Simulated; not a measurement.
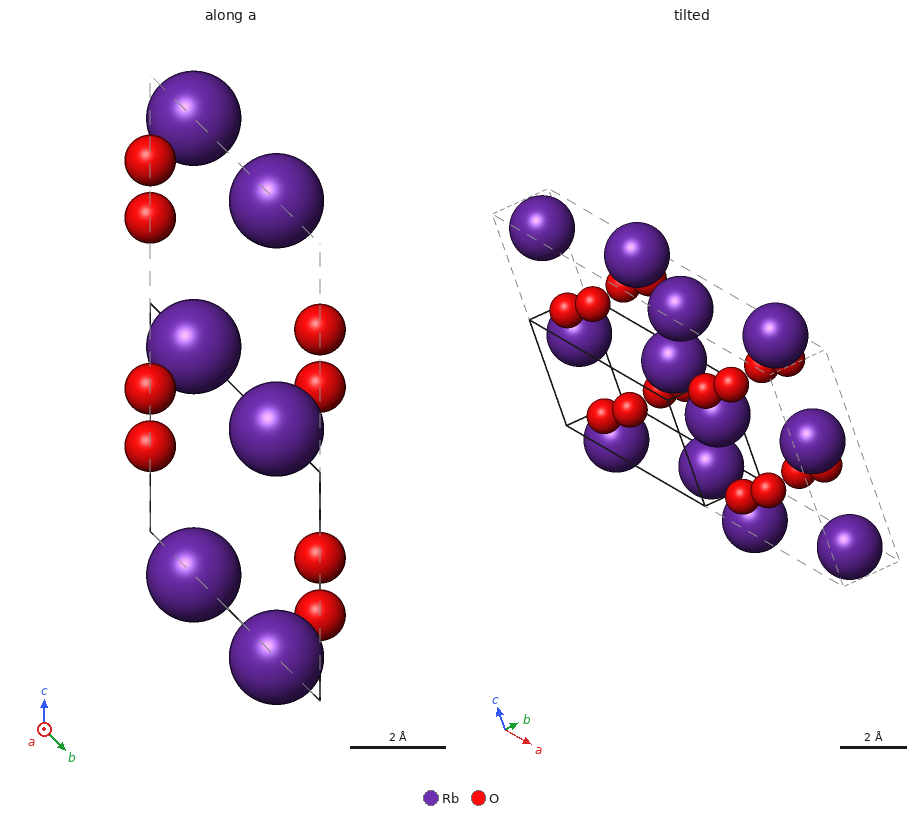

The crystal in a spheres-only representation, seen along the a axis and slightly off an axis. Shown are 2×1×2 repeats of the simulation cell, one of them outlined in solid lines.

The program read this input:
```yaml
crystal:
  lattice:
    - [-2.0899919707, 2.9939651947, 3.5319415075]
    - [2.0899919707, -2.9939651947, 3.5319415075]
    - [2.0899919707, 2.9939651947, -3.5319415075]
  atoms:
    - { symbol: Rb, position: [0.2562183682, 0.2562183682, 0.0] }
    - { symbol: Rb, position: [0.7437816318, 0.7437816318, 0.0] }
    - { symbol: O, position: [0.6257252107, 0.0, 0.6257252107] }
    - { symbol: O, position: [0.3742747893, 0.0, 0.3742747893] }
kpoints:
  mp_grid: { grid: [6, 6, 6] }
  band_path:
    path:
      - [0.0, 0.0, 0.0]
      - [0.5, 0.5, -0.5]
      - [0.3375391326, 0.6624608674, -0.3375391326]
      - [-0.3375391326, 0.3375391326, 0.3375391326]
      - [0.4296414277, -0.4296414277, 0.4296414277]
      - [0.5703585723, 0.4296414277, -0.4296414277]
      - [0.0, 0.5, 0.0]
      - [0.25, 0.25, 0.25]
      - [0.5, 0.0, 0.0]
      - [0.130208, -0.130208, 0.130208]
      - [0.0859282855, -0.0859282855, 0.0859282855]
    npoints: 1
hamiltonian:
  xc: pbe0
scf:
  occupations: { method: fixed }
  n_extra_bands: 5
output:
  forces: true
  stress: true
  eigenvalues: true
```
Run as:
```sh
dft run input.yaml --threads 2 --pin off --max-ram 2211MiB --backend cpu --events-out ev --progress --plain --runs-dir out
```

Results below were computed with an electronic-structure code, DFT, PBE0, plane waves, PAW; the settings were plane waves to 420 eV, k-points on a 6×6×6 grid, no spin polarisation.

What is the band gap, if any?

An insulator at this level, with a gap of 4.15 eV, indirect; the smallest direct gap is 4.23 eV.

Would the cell expand or shrink if it could?

The computed pressure is 0.0 GPa, close to zero. The stress isn't hydrostatic: its largest component is 0.9 GPa in size.

The structure comes from a structure listed in the Materials Project. Earlier steps of the study may have refined or changed the cell and positions. The program was used for an electronic-structure calculation on it.

Timing: the PBE0 single point behind this (4 atoms in its input) needed 4.6 min on 2 threads of Intel Xeon Platinum 8488C (Sapphire Rapids), with a peak memory of 2 GiB. The host was shared, so the time is rough. The program was a development build.
